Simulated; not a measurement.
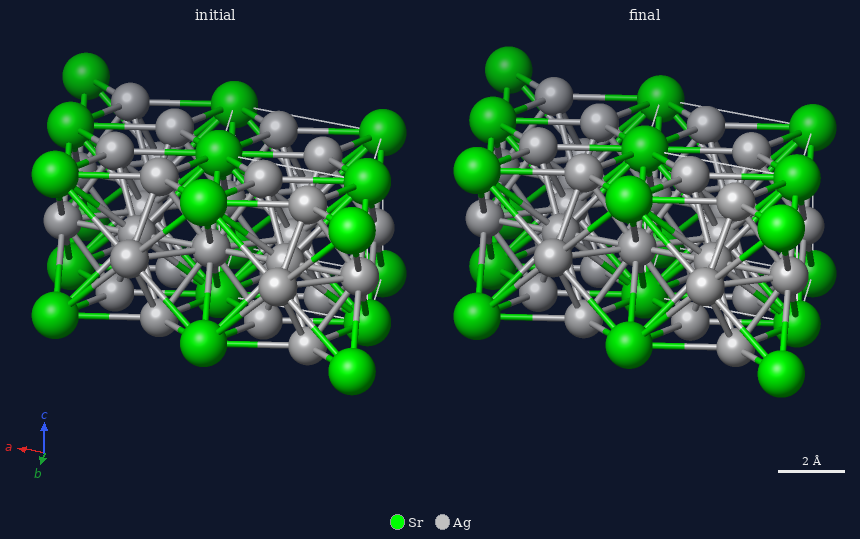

The structure of crystalline SrAg5 (a generated structure, set up in P6/mmm) before (left) and after (right) a relaxation, at one scale.

The picture is a ball-and-stick view of the cell of the calculation, repeated 2 × 2 × 1 with one cell outlined, seen from a free direction.

Case: Pd → Ag on all its sites, cell and atoms relaxed.

Theory: DFT r2SCAN, scalar-relativistic, plane waves, PAW.

The input:
```yaml
crystal:
  lattice:
    - [5.5389666589, 0.0, 0.0]
    - [-2.7694833294, 4.7968858373, 0.0]
    - [0.0, 0.0, 4.4859396485]
  atoms:
    - { symbol: Sr, position: [0.0, 0.0, 0.0] }
    - { symbol: Ag, position: [0.3333333333, 0.6666666667, 0.0] }
    - { symbol: Ag, position: [0.6666666667, 0.3333333333, 0.0] }
    - { symbol: Ag, position: [0.5, 0.0, 0.5] }
    - { symbol: Ag, position: [0.5, 0.5, 0.5] }
    - { symbol: Ag, position: [0.0, 0.5, 0.5] }
basis:
  ecutwfc: 500
kpoints:
  mp_grid: { grid: [6, 6, 8] }
hamiltonian:
  xc: r2scan
scf:
  occupations: { method: gaussian, width: 0.1 }
output:
  forces: true
  stress: true
  eigenvalues: true
relax:
  adjacent_minimum: "off"
  f_tol: 0.01
  max_steps: 60
  cell: { stress_tol: 0.1 }
```

Launched with:
```bash
dft run input.yaml --threads 1 --pin off --max-ram 2560MiB --backend cpu --events-out ev --progress --plain --runs-dir out
```

Question: What changed between the two?

Answer: The atoms keep their places relative to the cell (all moves are under 0.005 Å). The drawn cell changes as follows: a = b 5.539 → 5.676 Å (+2.5 %), c 4.486 → 4.642 Å (+3.5 %); the volume changes by +8.7 %. Among the contacts that change: Sr1–Ag4 3.564 → 3.666 Å, Ag2–Ag4 2.755 → 2.841 Å, Sr1–Ag2 3.198 → 3.277 Å, Ag4–Ag5 2.769 → 2.838 Å. The space group stays P6/mmm (No. 191). The energy falls by 0.227 eV per cell of the calculation in 3 accepted moves (4 points after the start). All forces vanish by symmetry, so only the cell relaxes. Pressure: 7.49 GPa at the start and 0.02 GPa at the end. The SCF was repeated once at an unchanged geometry on a basis and grid sized afresh for the cell, which shifted the energy by 5.6 meV per cell of the calculation at most. Cost: 2.9 min on 1 thread of Arm Neoverse V1, on a shared host, peak memory 0.86 GiB.
